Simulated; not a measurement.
## Single-point calculation of ZrS₂ (part 2 of 2)

The same run, continued: ZrS₂ (P-3m1, 48 atoms in the cell); DFT PBE, scalar-relativistic, plane waves, PAW, no spin polarisation; cutoff 420 eV, 2×2×2 k-mesh, Gaussian smearing of 0.01 eV. The structure derives from a Materials Project entry. It belongs to a series of runs on one base structure; here: the perfect crystal in a cell of 48 atoms.

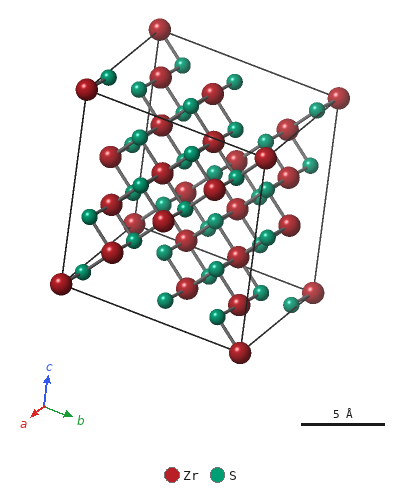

Fig. 1: The structure (ball-and-stick view of the cell of the calculation, seen slightly off an axis). An atom can appear more than once, as a periodic image.

Output, continued
```
  k-point 1: bands = ["-43.8782", "-43.8782", "-43.8720", "-43.8720", "-43.8720", "-43.8720", "-43.8657", "-43.8657", "-43.8631", "-43.8631", "-43.8631", "-43.8631", "-43.8631", "-43.8631", "-43.8631", "-43.8631", "-22.0162", "-22.0162", "-22.0162", "-22.0162", "-22.0013", "-22.0013", "-21.9883", "-21.9883", "-21.9883", "-21.9883", "-21.9266", "-21.9266", "-21.9167", "-21.9167", "-21.9167", "-21.9167", "-21.9045", "-21.9045", "-21.9045", "-21.9045", "-21.8938", "-21.8938", "-21.8937", "-21.8937",
      "-21.8872", "-21.8872", "-21.8797", "-21.8797", "-21.8797", "-21.8797", "-21.8778", "-21.8778", "-21.8778", "-21.8778", "-21.8632", "-21.8632", "-21.8632", "-21.8632", "-21.8346", "-21.8346", "-21.8259", "-21.8259", "-21.8158", "-21.8158", "-21.8158", "-21.8158", "-21.7964", "-21.7964", "-7.2133", "-7.1667", "-6.8349", "-6.8349", "-6.7952", "-6.7952", "-6.5404", "-6.5388", "-6.4549", "-6.4549", "-6.4424", "-6.4424", "-6.3052", "-6.3052", "-6.2910", "-6.2910",
      "-6.2848", "-6.2848", "-6.2652", "-6.2652", "-6.2578", "-6.2441", "-6.2441", "-6.2427", "-6.2427", "-6.1886", "-6.1687", "-6.1653", "-6.0998", "-6.0998", "-6.0847", "-6.0847", "1.0889", "1.0889", "1.1204", "1.1204", "1.1904", "1.2441", "1.3690", "1.5286", "1.5286", "1.5469", "1.5469", "1.6895", "1.6895", "1.7146", "1.7260", "1.7260", "1.8161", "1.8161", "1.9333", "1.9333", "2.0127", "2.0127", "2.0284", "2.0504",
      "2.0504", "2.0817", "2.1036", "2.1036", "2.1068", "2.1068", "2.1754", "2.1823", "2.4918", "2.4960", "2.5878", "2.5878", "2.6523", "2.6523", "2.6568", "2.6568", "2.6591", "2.6591", "2.6660", "2.6862", "2.7030", "2.7233", "2.7233", "2.7490", "2.7490", "2.7721", "2.7721", "2.8923", "2.8923", "2.9219", "2.9219", "2.9384", "2.9736", "2.9736", "3.0022", "3.0022", "3.0143", "3.0143", "3.0389", "3.0389",
      "3.1692", "3.1692", "3.4764", "3.4764", "3.5293", "3.5293", "3.8370", "3.8370", "3.9585", "3.9585", "3.9713", "3.9713", "4.0091", "4.0091", "4.0325", "4.0335", "4.0672", "4.1015", "4.1098", "4.1400", "4.1643", "4.1643", "4.1687", "4.1687", "4.2608", "4.4872", "4.4872", "4.6168", "4.6321", "4.6883", "4.6883", "4.8075", "6.2589", "6.3481", "6.5215", "6.5215", "6.5733", "6.5733", "6.6192", "6.6192",
      "6.7302", "6.7302", "6.7583", "6.7774", "7.1658", "7.1674", "7.2670", "7.2670", "7.2870", "7.2870", "7.6815", "7.6815", "7.7027", "7.8338", "7.8338", "7.8478", "7.8478", "7.9027", "7.9027", "8.0254", "8.1466", "8.1466", "8.1995", "8.1995", "8.2199", "8.2199", "8.2269", "8.2385", "8.3469", "8.3469", "8.4645", "8.4645", "8.4844", "8.4844", "8.5192", "8.5192", "8.5239", "8.5310", "8.5310", "8.5387"]
  k-point 2: bands = ["-43.8808", "-43.8738", "-43.8738", "-43.8720", "-43.8720", "-43.8675", "-43.8675", "-43.8675", "-43.8675", "-43.8631", "-43.8631", "-43.8631", "-43.8631", "-43.8631", "-43.8613", "-43.8613", "-22.0365", "-22.0362", "-22.0362", "-21.9898", "-21.9898", "-21.9881", "-21.9881", "-21.9624", "-21.9624", "-21.9624", "-21.9624", "-21.9345", "-21.9213", "-21.9213", "-21.9173", "-21.9173", "-21.9131", "-21.9131", "-21.9042", "-21.9042", "-21.8938", "-21.8938", "-21.8938", "-21.8938",
      "-21.8937", "-21.8937", "-21.8840", "-21.8840", "-21.8793", "-21.8793", "-21.8792", "-21.8781", "-21.8781", "-21.8742", "-21.8742", "-21.8427", "-21.8427", "-21.8425", "-21.8423", "-21.8423", "-21.8423", "-21.8423", "-21.8155", "-21.8155", "-21.8144", "-21.8144", "-21.7887", "-21.7884", "-7.3430", "-6.9224", "-6.9224", "-6.8221", "-6.8095", "-6.5588", "-6.5588", "-6.5375", "-6.5375", "-6.5178", "-6.5178", "-6.5178", "-6.2975", "-6.2975", "-6.2929", "-6.2929",
      "-6.2897", "-6.2897", "-6.2744", "-6.2652", "-6.2652", "-6.2606", "-6.2606", "-6.2577", "-6.2521", "-6.2521", "-6.1986", "-6.1359", "-6.1359", "-6.0143", "-6.0143", "-6.0143", "0.8395", "0.8395", "0.8395", "1.3373", "1.4846", "1.4846", "1.5373", "1.5373", "1.6286", "1.6286", "1.6329", "1.6866", "1.6866", "1.7714", "1.7714", "1.8128", "1.8709", "1.8709", "1.8750", "1.8750", "1.9638", "1.9638", "1.9815", "1.9815",
      "1.9871", "2.0005", "2.0005", "2.1506", "2.3140", "2.3140", "2.3140", "2.4032", "2.4034", "2.4084", "2.4084", "2.5215", "2.5215", "2.5331", "2.5331", "2.5893", "2.5893", "2.6248", "2.6248", "2.6398", "2.6399", "2.6399", "2.6466", "2.6626", "2.7842", "2.8359", "2.8384", "2.8384", "2.8385", "2.8696", "2.8696", "2.9407", "2.9407", "2.9977", "2.9977", "3.0967", "3.0967", "3.1244", "3.1244", "3.1807",
      "3.1807", "3.3444", "3.3444", "3.5457", "3.5457", "3.5899", "3.5899", "3.6569", "3.6569", "3.8928", "3.8928", "3.8928", "3.9647", "3.9647", "3.9672", "3.9672", "4.0769", "4.0769", "4.0769", "4.1489", "4.1840", "4.2335", "4.3103", "4.3103", "4.4387", "4.4387", "4.5201", "4.6713", "4.6785", "4.6785", "5.0006", "5.0006", "6.2054", "6.2055", "6.2055", "6.5138", "6.5727", "6.6948", "6.6951", "6.8035",
      "6.8035", "6.9129", "6.9129", "7.0863", "7.0863", "7.2228", "7.2228", "7.2493", "7.2493", "7.2743", "7.2743", "7.6710", "7.6870", "7.6870", "7.7909", "7.7909", "7.8115", "7.8115", "7.8404", "7.8414", "8.1530", "8.1530", "8.1580", "8.2589", "8.2589", "8.2762", "8.2762", "8.3461", "8.3666", "8.3666", "8.3667", "8.4766", "8.4766", "8.5412", "8.5412", "8.5837", "8.5837", "8.6483", "8.6485", "8.6485"]
  k-point 3: bands = ["-43.8789", "-43.8789", "-43.8707", "-43.8707", "-43.8707", "-43.8707", "-43.8678", "-43.8678", "-43.8644", "-43.8644", "-43.8644", "-43.8644", "-43.8625", "-43.8625", "-43.8610", "-43.8610", "-22.0240", "-22.0240", "-22.0136", "-22.0136", "-22.0136", "-22.0136", "-21.9732", "-21.9731", "-21.9533", "-21.9533", "-21.9424", "-21.9423", "-21.9285", "-21.9285", "-21.9239", "-21.9239", "-21.9239", "-21.9239", "-21.9034", "-21.9034", "-21.9033", "-21.9033", "-21.8951", "-21.8951",
      "-21.8834", "-21.8834", "-21.8834", "-21.8834", "-21.8775", "-21.8775", "-21.8735", "-21.8735", "-21.8660", "-21.8660", "-21.8467", "-21.8467", "-21.8438", "-21.8438", "-21.8438", "-21.8438", "-21.8280", "-21.8280", "-21.8280", "-21.8280", "-21.8164", "-21.8164", "-21.7951", "-21.7951", "-7.2503", "-7.2033", "-6.7473", "-6.7473", "-6.7075", "-6.7075", "-6.5607", "-6.5251", "-6.5100", "-6.5100", "-6.5006", "-6.5006", "-6.4561", "-6.4422", "-6.3184", "-6.3055",
      "-6.3055", "-6.2803", "-6.2591", "-6.2591", "-6.2531", "-6.2360", "-6.2309", "-6.1823", "-6.1821", "-6.1780", "-6.1239", "-6.1239", "-6.1116", "-6.1116", "-6.0574", "-6.0404", "1.0008", "1.0267", "1.0798", "1.0798", "1.1228", "1.1228", "1.3216", "1.6735", "1.7040", "1.7052", "1.7374", "1.7374", "1.7448", "1.8195", "1.8675", "1.8700", "1.8700", "1.8766", "1.9185", "1.9233", "2.0130", "2.0130", "2.0494", "2.0494",
      "2.0527", "2.0796", "2.0796", "2.0976", "2.1288", "2.1417", "2.1453", "2.1814", "2.1814", "2.2267", "2.3568", "2.3709", "2.3709", "2.4680", "2.4722", "2.4963", "2.4963", "2.6066", "2.6682", "2.6682", "2.7009", "2.7009", "2.8119", "2.8119", "2.8177", "2.8694", "2.8843", "2.8893", "2.9766", "2.9766", "2.9936", "3.0172", "3.0172", "3.1152", "3.1164", "3.1164", "3.1691", "3.1870", "3.1977", "3.2969",
      "3.3221", "3.3394", "3.4792", "3.5104", "3.5470", "3.5964", "3.6865", "3.6865", "3.6919", "3.6919", "3.7506", "3.8535", "3.8535", "3.9030", "3.9030", "3.9237", "3.9237", "3.9829", "4.0843", "4.0843", "4.1759", "4.3240", "4.3274", "4.3962", "4.4672", "4.5090", "4.5090", "4.6494", "4.6564", "4.6685", "4.6685", "4.7845", "6.3508", "6.3508", "6.4490", "6.4490", "6.5802", "6.7042", "6.8834", "6.9043",
      "6.9514", "6.9546", "6.9803", "6.9803", "6.9842", "6.9842", "7.1102", "7.1939", "7.3613", "7.3836", "7.3887", "7.4488", "7.4488", "7.5199", "7.5199", "7.5900", "7.6655", "7.9799", "8.0063", "8.1696", "8.2168", "8.2308", "8.2308", "8.2340", "8.2340", "8.2905", "8.3171", "8.3226", "8.3829", "8.3829", "8.4723", "8.4875", "8.5318", "8.5318", "8.5570", "8.5698", "8.5698", "8.5878", "8.5933", "8.5933"]
```

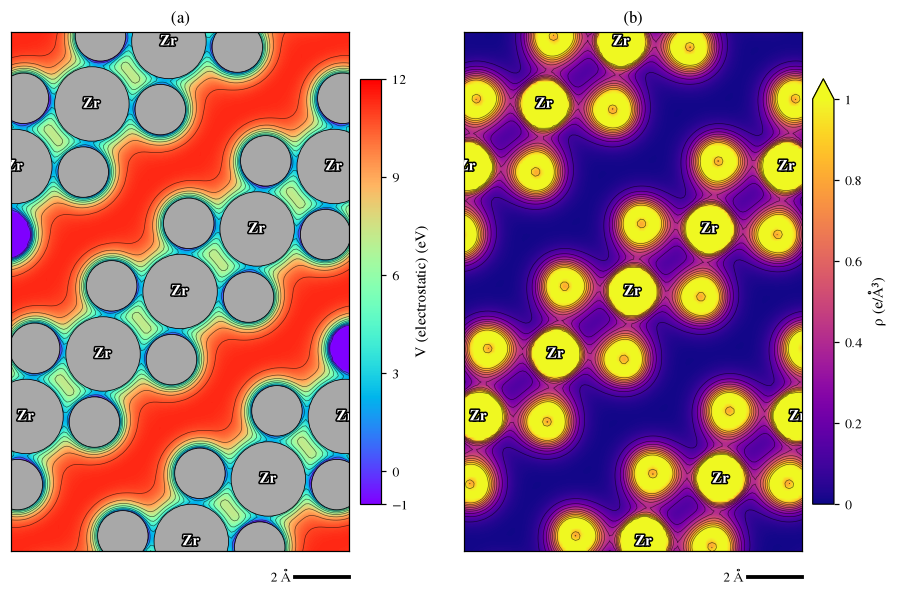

Fig. 2: (a) electrostatic potential energy of an electron; (b) valence charge density (pseudo) on the (011) plane of the calculation cell. Grey discs, where drawn, cover atomic cores. Away from the nuclei the density in this plane falls to 0.007 e/Å³ at its lowest. Outside the cores the potential energy rises away from the atoms and is highest about 2.3 Å from the nearest atoms; outside the discs it spans about 11 eV, and its zero is arbitrary. The fields are those of the smooth PAW valence density.

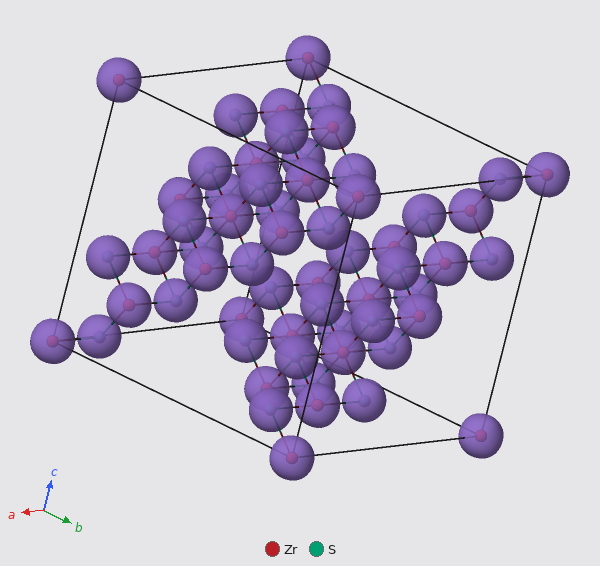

Fig. 3: Isosurface of the valence electron density at 0.6 e/Å³ (purple), seen at an oblique angle. Sticks mark near contacts. The outline is the calculation cell. At this value the density breaks into separate islands; it holds about 60 % of the electrons treated as valence (semicore included). It is pinched off along the Zr–S (2.57 Å) contacts. On the grid the lowest density along these lines, outside the cores, is 0.42 e/Å³ (Zr–S, 2.57 Å).

Results in brief

| quantity | value |
| --- | --- |
| outcome | converged |
| space group (tolerance 0.01 Å) | P-3m1 (164) |
| electrons treated | 384 |
| free energy | −95882.4513 eV |
| Fermi energy | 5.603 eV |
| gap on the k-point mesh | 1.20 eV |
| pressure | 0.01 GPa |
| largest force (length of the vector) | under 0.001 eV/Å |
| wall time | 31 s (CPU time 1.7 min) |
| peak memory | 5.7 GiB |

Hardware: 4 threads of Intel Xeon Platinum 8375C (Ice Lake). The host was shared, and the program was a development build.
